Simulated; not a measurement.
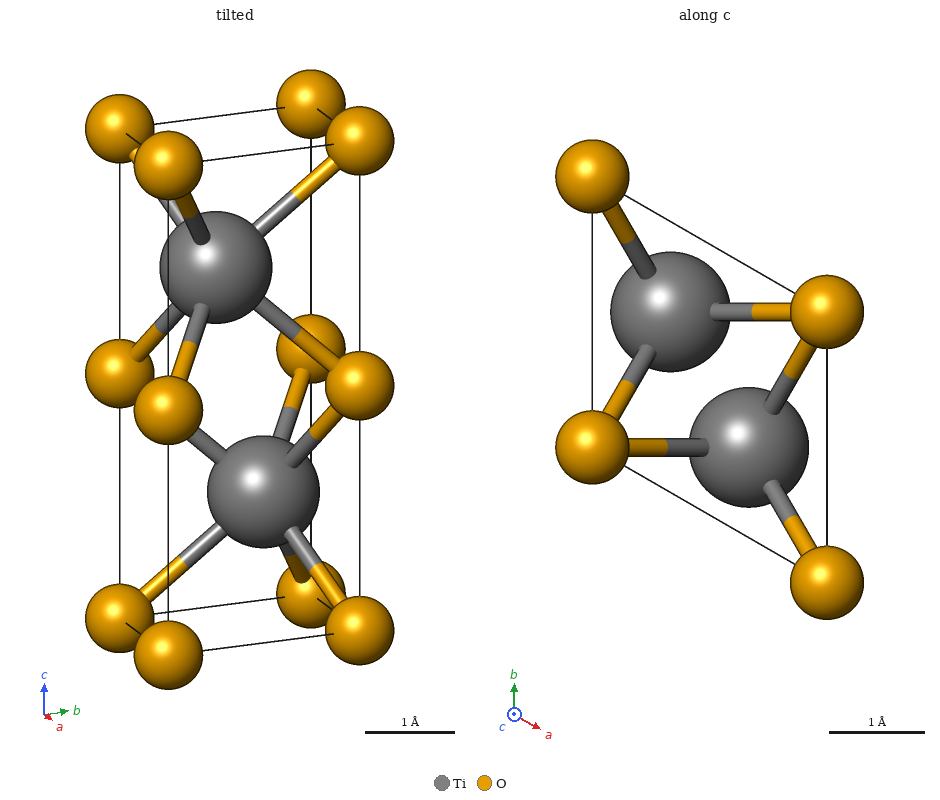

Ball-and-stick representation of a periodic structure, projected slightly off an axis and along the c axis. The wireframe shows the simulation cell.

Input used:
```yaml
crystal:
  lattice:
    - [2.8516080131, 0.0, 0.0]
    - [-1.4258040066, 2.469564981, 0.0]
    - [0.0, 0.0, 5.567503]
  atoms:
    - { symbol: Ti, position: [0.33333333, 0.66666667, 0.25] }
    - { symbol: Ti, position: [0.66666667, 0.33333333, 0.75] }
    - { symbol: O, position: [0.0, 0.0, 0.0] }
    - { symbol: O, position: [0.0, 0.0, 0.5] }
basis:
  ecutwfc: 420
kpoints:
  mp_grid: { grid: [18, 18, 8] }
hamiltonian:
  xc: pbesol
scf:
  occupations: { method: gaussian, width: 0.1 }
output:
  forces: true
  stress: true
  eigenvalues: true
  populations: true
```
Run as:
```sh
dft run input.yaml --threads 1 --pin off --max-ram 2560MiB --backend cpu --events-out ev --progress --plain --runs-dir out
```

Run with DFT PBEsol, scalar-relativistic, plane waves, PAW and these settings: plane-wave cutoff 420 eV, k-points on an 18×18×8 grid, Gaussian smearing of 0.1 eV, no spin polarisation.

What is the electronic character?

Answer. No gap: in this calculation bands cross the Fermi level.

Under what pressure is the structure?

Answer. The computed pressure is -10.0 GPa (stretched: it would shrink). The stress isn't hydrostatic: its largest component is 11.9 GPa in size.

The cell started as a structure listed in the Materials Project. Earlier steps of the study may have refined or changed the cell and positions. It went into a calculation with the program.

At this level of theory the cell isn't at rest (stretched, at -10 GPa), so its distances can differ from those at equilibrium, the more so the softer the solid.

The PBEsol single point behind this (4 atoms in its input) needed 22 s of wall time on one thread of Intel Xeon at 2.5 GHz (Skylake/Cascade Lake), with a peak memory of 0.43 GiB. The host was shared, so the time is rough. The program was a development build.
